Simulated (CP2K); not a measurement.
**A series of single points on AlN**

System: AlN (Fm-3m, 2 atoms in the cell).
Method: Kohn-Sham DFT of a periodic cell, r2SCAN, GTH-SCAN with UZH-TZVP basis, no spin polarisation (CP2K 2026.2).

The 6 runs differ only in the geometry, by an even scaling of the cell at fixed fractional positions. The structure derives from a Materials Project entry.

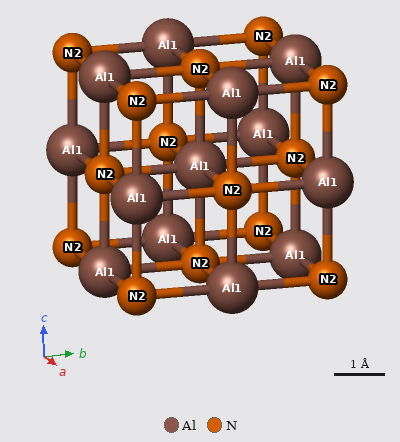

Figure 1. The structure of run 4 (ball-and-stick view of the cell 4 times as large as that of the calculation, set on its symmetry axes, seen slightly off an axis; atoms are numbered from 1 in the order of the input). An atom can appear more than once, as a periodic image.

### Input of run 4
```
&GLOBAL
  PROJECT aln_eos
  RUN_TYPE ENERGY_FORCE
  PRINT_LEVEL LOW
&END GLOBAL
&FORCE_EVAL
  METHOD QS
  STRESS_TENSOR ANALYTICAL
  &DFT
    BASIS_SET_FILE_NAME BASIS_MOLOPT_UZH
    POTENTIAL_FILE_NAME POTENTIAL_UZH
    WFN_RESTART_FILE_NAME previous-RESTART.kp
    &MGRID
      CUTOFF 675
      REL_CUTOFF 60
      NGRIDS 5
    &END MGRID
    &QS
      METHOD GPW
      EPS_DEFAULT 1.0E-9
    &END QS
    &KPOINTS
      SCHEME MONKHORST-PACK 11 11 11
      GAMMA_CENTERED T
      SYMMETRY T
      SYMMETRY_BACKEND SPGLIB
    &END KPOINTS
    &SCF
      SCF_GUESS RESTART
      EPS_SCF 1.0E-6
      MAX_SCF 100
      ADDED_MOS 10
      CHOLESKY OFF
      EPS_EIGVAL 1.0E-7
      &DIAGONALIZATION ON
        ALGORITHM STANDARD
      &END DIAGONALIZATION
      &MIXING ON
        METHOD BROYDEN_MIXING
        ALPHA 0.4
        BETA 1.5
        NBUFFER 8
      &END MIXING
      &SMEAR ON
        METHOD FERMI_DIRAC
        ELECTRONIC_TEMPERATURE [K] 300.557
      &END SMEAR
    &END SCF
    &XC
      &XC_FUNCTIONAL
        &MGGA_X_R2SCAN
        &END MGGA_X_R2SCAN
        &MGGA_C_R2SCAN
        &END MGGA_C_R2SCAN
      &END XC_FUNCTIONAL
    &END XC
    &PRINT
      &KPOINTS ON
      &END KPOINTS
      &MULLIKEN ON
      &END MULLIKEN
      &MO ON
        ENERGIES T
        OCCUPATION_NUMBERS T
        &EACH
          QS_SCF 0
        &END EACH
        ADD_LAST NUMERIC
      &END MO
    &END PRINT
  &END DFT
  &SUBSYS
    &CELL
      A 2.8962980929 0.0000000000 0.0000000000
      B 1.4481490464 2.5082677254 0.0000000000
      C 1.4481490464 0.8360892418 2.3648174901
      PERIODIC XYZ
    &END CELL
    &COORD
      Al  2.8962980928 1.6721784836 1.1824087451
      N   0.0000000000 0.0000000000 0.0000000000
    &END COORD
    &KIND Al
      BASIS_SET TZVP-MOLOPT-SCAN-GTH-q3
      POTENTIAL GTH-SCAN-q3
    &END KIND
    &KIND N
      BASIS_SET TZVP-MOLOPT-SCAN-GTH-q5
      POTENTIAL GTH-SCAN-q5
    &END KIND
    &PRINT
      &ATOMIC_COORDINATES ON
      &END ATOMIC_COORDINATES
      &CELL ON
      &END CELL
    &END PRINT
  &END SUBSYS
  &PRINT
    &FORCES ON
    &END FORCES
    &STRESS_TENSOR ON
    &END STRESS_TENSOR
  &END PRINT
&END FORCE_EVAL
```

Command:
```bash
OMP_NUM_THREADS=1 cp2k.psmp -i aln_eos.inp -o aln_eos.out
```

Run 3 differs from it as follows:
```diff
-      A 2.8962980929 0.0000000000 0.0000000000
-      B 1.4481490464 2.5082677254 0.0000000000
-      C 1.4481490464 0.8360892418 2.3648174901
+      A 2.8579320113 0.0000000000 0.0000000000
+      B 1.4289660056 2.4750417241 0.0000000000
+      C 1.4289660056 0.8250139080 2.3334917157
-      Al  2.8962980928 1.6721784836 1.1824087451
+      Al  2.8579320112 1.6500278160 1.1667458579
```

### Results, with one run withheld

```tsv
run	volume per atom (Å³)	free energy per atom, from the lowest run given (meV)	pressure (GPa)	gap on the mesh (eV)
1	7.916	6.29	9.07	5.82
2	8.085	0.00	2.98	5.61
3	8.253	?	?	?
4	8.590	15.45	−12.03	5.02
5	8.758	30.26	−16.11	4.84
6	8.927	49.15	−19.80	4.66
```

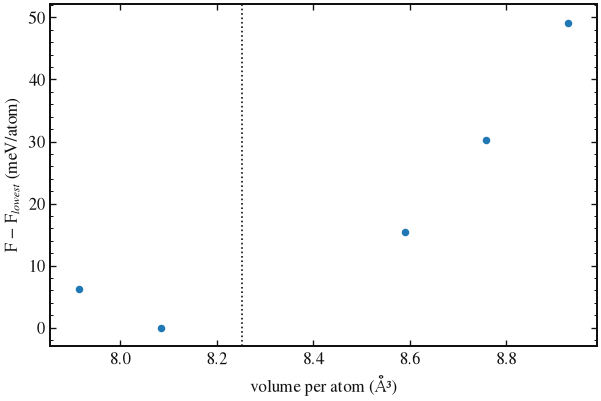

Figure 2. Free energy per atom of the runs given; the dotted line marks run 3.

Estimate the energy of run 3 from the others.

A cubic polynomial in V^(−2/3) (the Birch–Murnaghan form), fitted to the 5 runs given, misses them by at most 0.03 meV per atom. With x = V^(−2/3) − 0.24123 Å⁻², it reads F = 6.0649 − 2634.6 x + 2.5228e+05 x² − 14383 x³ (meV per atom). At run 3 it gives −0.18 meV per atom, and the run itself gives −0.17. The slope of the fit gives a pressure −dF/dV of −2.54 GPa there, and the run prints −2.53 GPa. The fit has its minimum at 8.173 Å³ per atom, where V d²F/dV² gives 267 GPa: the bulk modulus at this level, since symmetry fixes the shape and the positions. The gap on the mesh goes, without turning, from 5.82 eV in run 1 to 4.66 eV in run 6; run 3 has 5.41 eV. These are gaps of this functional on this mesh, which can miss the band edges; they aren't the measured gap.

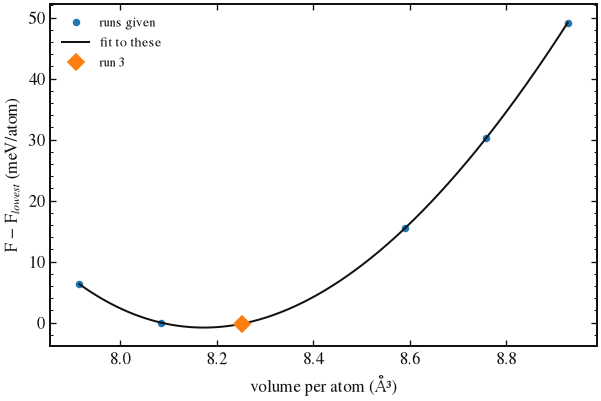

Figure 3. The fit and the withheld run.

### Some lines of the output (run 3)
```
[...]
 MO| Band gap:            0.294721 a.u.          8.019771 eV
 MO| Band gap:            0.327351 a.u.          8.907679 eV
 MO| Band gap:            0.361910 a.u.          9.848072 eV
 MO| Band gap:            0.345905 a.u.          9.412565 eV
 MO| Band gap:            0.323741 a.u.          8.809441 eV
 MO| Band gap:            0.305810 a.u.          8.321504 eV
 MO| Band gap:            0.312169 a.u.          8.494537 eV
 MO| Band gap:            0.326111 a.u.          8.873938 eV
 MO| Band gap:            0.344815 a.u.          9.382884 eV
 MO| Band gap:            0.360213 a.u.          9.801890 eV
 MO| Band gap:            0.322004 a.u.          8.762175 eV
 MO| Band gap:            0.320655 a.u.          8.725456 eV
 MO| Band gap:            0.367727 a.u.         10.006348 eV
 MO| Band gap:            0.383396 a.u.         10.432736 eV
```

Time and hardware: 6 timed runs behind this (r2SCAN single point; inputs of 2 atoms) took 65 s to 1.9 min of wall time each (median 75 s), on one thread of Intel Xeon 6975P-C (Granite Rapids). The hosts were shared, so the times are rough.
